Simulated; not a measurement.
# MnSb: a changed input and its effect

System: MnSb (Fm-3m, 2 atoms in the cell).
Method of run 1: DFT PBE, scalar-relativistic, plane waves, PAW, no spin polarisation.

The structure derives from a Materials Project entry. Text and figures count atoms from 1; the logs count them from 0 in places.

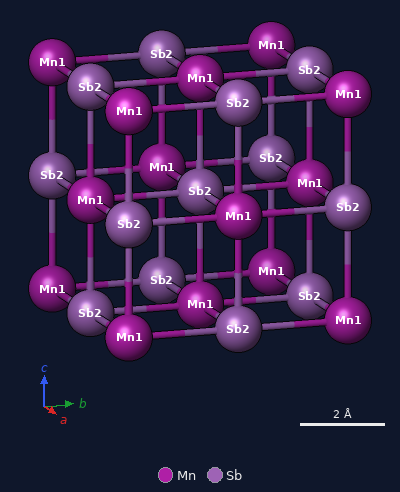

Figure 1. The input geometry (ball-and-stick view of the cell 4 times as large as that of the calculation, set on its symmetry axes, seen slightly off an axis; atoms are numbered from 1 in the order of the input). Near neighbours in the crystal (not all of them lie inside the picture): Mn has 6 Sb at 2.80 Å; Sb has 6 Mn at 2.80 Å.

## The input, run 1
```yaml
crystal:
  lattice:
    - [0.0, 2.795016, 2.795016]
    - [2.795016, 0.0, 2.795016]
    - [2.795016, 2.795016, 0.0]
  atoms:
    - { symbol: Mn, position: [0.0, 0.0, 0.0] }
    - { symbol: Sb, position: [0.5, 0.5, 0.5] }
basis:
  ecutwfc: 420
kpoints:
  mp_grid: { grid: [14, 14, 14] }
hamiltonian:
  xc: pbe
scf:
  occupations: { method: gaussian, width: 0.1 }
  lower_state_search: "off"
output:
  forces: true
  stress: true
  eigenvalues: true
relax:
  adjacent_minimum: "off"
  f_tol: 0.01
  max_steps: 60
  cell: { stress_tol: 0.05 }
```

Launched with:
```bash
dft run input.yaml --threads 1 --pin off --max-ram 2560MiB --backend cpu --events-out ev --progress --plain --runs-dir out
```

Hardware: 1 thread of Arm Neoverse V2, 24 GiB of memory available, shared host.

## Output, shortened to warnings, some set-up lines, iterations and results (run 1)
```
Basis set: ecut = 420 eV, 869 PW (Γ), exchange–correlation on 54×54×54 points (8 copies of the dense FFT grid, shifted against one another)
Symmetry: 48 space group operations
k-points: 104 of 2744
Initial density: superposition of atomic densities (neutral atoms: chi_scale 0, normalization atom), corrected by the library's trained network
[...]
SCF iter   1: F=—  HF=-10381.471958 eV  |F-HF|=—  |Δ(HF+E_count)|=         —  Δρ=1.08e-3  dr2=2.10e-4  ethr=1.77e-3  ⟨swp⟩=5.2  Hψ=8283  notcnv=0
SCF iter   2: F=—  HF=-10381.471614 eV  |F-HF|=—  |Δ(HF+E_count)|=   3.44e-4  Δρ=6.45e-4  dr2=7.67e-5  ethr=7.01e-7  ⟨swp⟩=3.0  Hψ=4661  notcnv=0
SCF iter   3: F=—  HF=-10381.471799 eV  |F-HF|=—  |Δ(HF+E_count)|=   1.85e-4  Δρ=2.04e-4  dr2=1.60e-5  ethr=2.56e-7  ⟨swp⟩=2.0  Hψ=2551  notcnv=0
SCF iter   4: F=—  HF=-10381.471812 eV  |F-HF|=—  |Δ(HF+E_count)|=   1.26e-5  Δρ=6.04e-5  dr2=2.18e-6  ethr=5.33e-8  ⟨swp⟩=2.0  Hψ=2461  notcnv=0
SCF iter   5: F=-10381.471811 eV  HF=-10381.471812 eV  |F-HF|=3.33e-8  |Δ(HF+E_count)|=   1.58e-8  Δρ=1.49e-5  dr2=5.78e-8  ethr=7.26e-9  ⟨swp⟩=2.3  Hψ=2462  notcnv=0
[... 40 lines ...]
SCF iter   5: F=—  HF=-10381.870031 eV  |F-HF|=—  |Δ(HF+E_count)|=   8.86e-9  Δρ=2.06e-6  dr2=1.55e-9  ethr=4.72e-11  ⟨swp⟩=2.1  Hψ=2477  notcnv=0
SCF iter   6: F=—  HF=-10381.870031 eV  |F-HF|=—  |Δ(HF+E_count)|=  9.64e-11  Δρ=3.81e-7  dr2=6.26e-11  ethr=5.17e-12  ⟨swp⟩=2.3  Hψ=2849  notcnv=0
SCF iter   7: F=-10381.870031 eV  HF=-10381.870031 eV  |F-HF|=1.82e-12  |Δ(HF+E_count)|=  1.09e-11  Δρ=9.25e-8  dr2=3.45e-12  ethr=1.00e-12  ⟨swp⟩=5.8  Hψ=8361  notcnv=0
SCF 6 converged in 7 iterations: F = -10381.870031 eV  dr2 = 3.45e-12
relax step   6: F+E_penalty+E_count = -10381.87003112 eV  Δ(F+E_penalty+E_count) = +2.273e-3 eV  max|allowed force component| = 2.357e-29 eV/Å  Δτ_max = 0.0000 Å  P = +0.002 …
basis re-selected at this cell: Δ(F+E_penalty+E_count) = +2.273e-3 eV, ΔP = +0.008 GPa vs the last step (what re-selecting the basis moved, of the pressure what is left beyond the Pulay correction that the steps carried, after the strain that the cell walked since its last selection, with what the …
SCF converged after 7 iterations
Free energy (F): -10381.870031 eV
Harris-Foulkes:  -10381.870031 eV  (|F-HF|=1.82e-12)
Internal energy: -10381.850754 eV  (E = F + TS)
E sigma→0 (E₀):  -10381.860392 eV
Entropy (-TS):   -0.019277 eV (-9.639 meV/atom)
Fermi energy:    14.779474 eV
--- Per-component energies (eV) ---
  E_band       = -329.126261
  E_kinetic    = 519.523607
  E_local      = -3330.733143  (includes V_loc(G=0)·N_el)
  E_nonlocal   = 609.148526
  E_hartree    = 1459.786123
  E_xc         = -252.804310
  E_vxc        = -242.890285  (∫ρ·V_xc dr)
  E_paw        = -5881.087354  (= ΣΔE_a)
  E_vpaw       = -803.747114  (= ΣTr[D̂ρ^β])
  E_aug_tail   = -0.000011  (compensation charges beyond the density's cutoff)
  E_ewald      = -3505.684191
  E_smearing   = -0.019277  (= −TS)
  E_closure    = -0.000000  (closes the sum)
  Σ components = -10381.870031   (vs F -10381.870031, Δ=0.00e0)
--- Forces (eV/Å), atoms counted from 1 ---
  atom   1  Mn    -0.00000000     0.00000000     0.00000000
  atom   2  Sb     0.00000000    -0.00000000     0.00000000
  max |Σ_I F_I| component: 4.54e-29 eV/Å
--- Stress (GPa, compression-positive) ---
        0.002312      -0.000000      -0.000000
       -0.000000       0.002312       0.000000
       -0.000000       0.000000       0.002312
  P = ⅓ Tr σ = 0.0023 GPa (0.023 kbar)
--- Relaxed structure (5 steps of the walk, 5 accepted, 1 SCFs on fresh bases) ---
  F+E_penalty+E_count = -10381.87003112 eV   max|allowed force component| = 2.357e-29 eV/Å   (the final SCF, on the basis selected at the relaxed cell)
  cell:  # Å, volume = 36.0603 Å³
    - [-5.477514280841795e-34, 2.6222035438535283, 2.6222035438535283]
    - [2.6222035438535283, -1.0843599262026897e-33, 2.6222035438535283]
    - [2.6222035438535283, 2.6222035438535283, -1.5763807226770744e-34]
  atoms:
[...]
```

The input of run 2 differs as follows (lines with − go, lines with + come):
```diff
-    - { symbol: Mn, position: [0.0, 0.0, 0.0] }
+    - { symbol: Mn, position: [0.0, 0.0, 0.0], spin: 4.0 }
+  populations: true
+magnetization:
+  spin_polarized: true
```

Predict how the results change.

With the same functional and potentials, run 2 lies 573.8 meV per atom lower. The volume per atom goes from 18.03 to 21.69 Å³. With spin allowed, the absolute moment of the cell comes to 4.15 μB. Exchange favours parallel spins in the open shell, so the polarised state lies below the unpolarised one. The SCF takes 28 iterations over all geometry steps against 38. On the same kind of shared host run 2 took about 1.5 times as long. The two runs start from different initial densities, which also moves the count.

## Output, shortened to warnings, some set-up lines, iterations and results (run 2)
```
Basis set: ecut = 420 eV, 869 PW (Γ), exchange–correlation on 54×54×54 points (8 copies of the dense FFT grid, shifted against one another)
Symmetry: 48 space group operations
k-points: 104 of 2744
Initial density: superposition of atomic densities (chi_scale 0.1, normalization cell)
[...]
SCF iter   1: F=—  HF=-10383.131648 eV  |F-HF|=—  |Δ(HF+E_count)|=         —  Δρ=3.40e-2 (↑2.67e-2 ↓3.40e-2)  dr2=1.60e0  dr2_m=3.07e-2  M=3.608 μB ∫|m|=3.876 μB  β_m=0.30  …
SCF iter   2: F=—  HF=-10382.975823 eV  |F-HF|=—  |Δ(HF+E_count)|=   1.56e-1  Δρ=9.25e-3 (↑7.67e-3 ↓9.25e-3)  dr2=4.26e-2  dr2_m=1.40e-2  M=3.784 μB ∫|m|=4.066 μB  β_m=0.30  …
SCF iter   3: F=—  HF=-10382.989386 eV  |F-HF|=—  |Δ(HF+E_count)|=   1.36e-2  Δρ=7.17e-3 (↑5.89e-3 ↓7.17e-3)  dr2=2.98e-2  dr2_m=8.24e-3  M=3.789 μB ∫|m|=4.082 μB  β_m=0.65  …
SCF iter   4: F=—  HF=-10383.019505 eV  |F-HF|=—  |Δ(HF+E_count)|=   3.01e-2  Δρ=5.87e-3 (↑4.02e-3 ↓5.87e-3)  dr2=3.36e-2  dr2_m=9.18e-4  M=3.836 μB ∫|m|=4.155 μB  β_m=0.54  …
SCF iter   5: F=—  HF=-10383.016858 eV  |F-HF|=—  |Δ(HF+E_count)|=   2.65e-3  Δρ=1.88e-3 (↑1.09e-3 ↓1.88e-3)  dr2=1.96e-3  dr2_m=5.25e-4  M=3.830 μB ∫|m|=4.154 μB  β_m=0.77  …
[... 26 lines ...]
SCF iter   5: F=—  HF=-10383.017699 eV  |F-HF|=—  |Δ(HF+E_count)|=  5.98e-10  Δρ=6.88e-7 (↑5.02e-7 ↓6.88e-7)  dr2=4.86e-10  dr2_m=8.28e-12  M=3.824 μB ∫|m|=4.144 μB  β_m=0.85 …
SCF iter   6: F=—  HF=-10383.017699 eV  |F-HF|=—  |Δ(HF+E_count)|=  9.28e-11  Δρ=3.03e-7 (↑3.03e-7 ↓1.78e-7)  dr2=5.62e-11  dr2_m=3.20e-12  M=3.824 μB ∫|m|=4.144 μB  β_m=0.93 …
SCF iter   7: F=-10383.017699 eV  HF=-10383.017699 eV  |F-HF|=3.64e-12  |Δ(HF+E_count)|=  3.64e-12  Δρ=9.77e-8 (↑9.77e-8 ↓6.62e-8)  dr2=8.55e-12  dr2_m=3.51e-13  M=3.824 μB …
SCF 4 converged in 7 iterations: F = -10383.017699 eV  dr2 = 8.55e-12
relax step   4: F+E_penalty+E_count = -10383.01769860 eV  Δ(F+E_penalty+E_count) = +9.582e-5 eV  max|allowed force component| = 1.801e-29 eV/Å  Δτ_max = 0.0000 Å  P = -0.000 …
basis re-selected at this cell: Δ(F+E_penalty+E_count) = +9.582e-5 eV, ΔP = +0.001 GPa vs the last step (what re-selecting the basis moved, of the pressure what is left beyond the Pulay correction that the steps carried, after the strain that the cell walked since its last selection, with what the …
SCF converged after 7 iterations
Magnetization: 3.8238 μB (16.9119 up, 13.0881 down)
Absolute magnetization: 4.1497 μB (∫|ρ↑−ρ↓|, with the PAW one-centre terms)
Spin contamination: 0.1627 ħ² per cell (⟨S²⟩ above its minimum at these occupations)
Per-site moments (μB) at R_I (Å): [(3.783717964410248, 1.150314671727854), (-0.0959748825886072, 1.150314671727854)]
Free energy (F): -10383.017699 eV
Harris-Foulkes:  -10383.017699 eV  (|F-HF|=3.64e-12)
Internal energy: -10383.012475 eV  (E = F + TS)
E sigma→0 (E₀):  -10383.015087 eV
Entropy (-TS):   -0.005223 eV (-2.612 meV/atom)
Fermi energy:    12.080674 eV
--- Per-component energies (eV) ---
  E_band       = -421.613034
  E_kinetic    = 509.159173
  E_local      = -3651.800373  (includes V_loc(G=0)·N_el)
  E_nonlocal   = 612.613024
  E_hartree    = 1575.751610
  E_xc         = -250.333535
  E_vxc        = -239.428381  (∫ρ·V_xc dr)
  E_paw        = -5881.952430  (= ΣΔE_a)
  E_vpaw       = -803.659875  (= ΣTr[D̂ρ^β])
  E_aug_tail   = -0.000011  (compensation charges beyond the density's cutoff)
  E_ewald      = -3296.449933
  E_smearing   = -0.005223  (= −TS)
  E_closure    = 0.000000  (closes the sum)
  Σ components = -10383.017699   (vs F -10383.017699, Δ=0.00e0)
--- Forces (eV/Å), atoms counted from 1 ---
  atom   1  Mn     0.00000000     0.00000000     0.00000000
  atom   2  Sb     0.00000000    -0.00000000    -0.00000000
  max |Σ_I F_I| component: 4.00e-29 eV/Å
--- Stress (GPa, compression-positive) ---
       -0.000003       0.000000       0.000000
        0.000000      -0.000003       0.000000
        0.000000       0.000000      -0.000003
  P = ⅓ Tr σ = -0.0000 GPa (-0.000 kbar)
--- Relaxed structure (3 steps of the walk, 3 accepted, 1 SCFs on fresh bases) ---
  F+E_penalty+E_count = -10383.01769860 eV   max|allowed force component| = 1.801e-29 eV/Å   (the final SCF, on the basis selected at the relaxed cell)
  cell:  # Å, volume = 43.3719 Å³
    - [1.1209833036848036e-33, 2.788641628431161, 2.788641628431161]
[...]
```

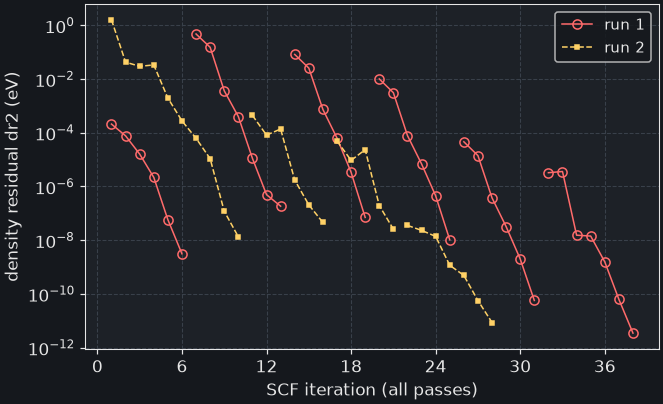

Figure 2. Convergence of the two runs: density residual dr2 against the SCF iteration. A break in a curve parts two SCF passes. Run 1 takes 38 iterations in all, and run 2 takes 28.

## The two runs side by side

```csv
quantity,run 1,run 2
outcome,converged,converged
free energy per atom (eV),−5190.9350,−5191.5088
"energy per atom, smearing taken to zero (eV)",−5190.9302,−5191.5075
gap on the mesh (eV),0.00,0.00
pressure (GPa),0.00,0.00
volume per atom (Å³),18.03,21.69
largest force (eV/Å),0.000,0.000
SCF iterations,38,28
irreducible k-points,104,104
net moment of the cell (μB),–,3.82
absolute moment of the cell (μB),–,4.15
wall time (shared host),28 s,41 s
```

For run 1: The run has no spin polarisation, so a magnetic state may lie lower.
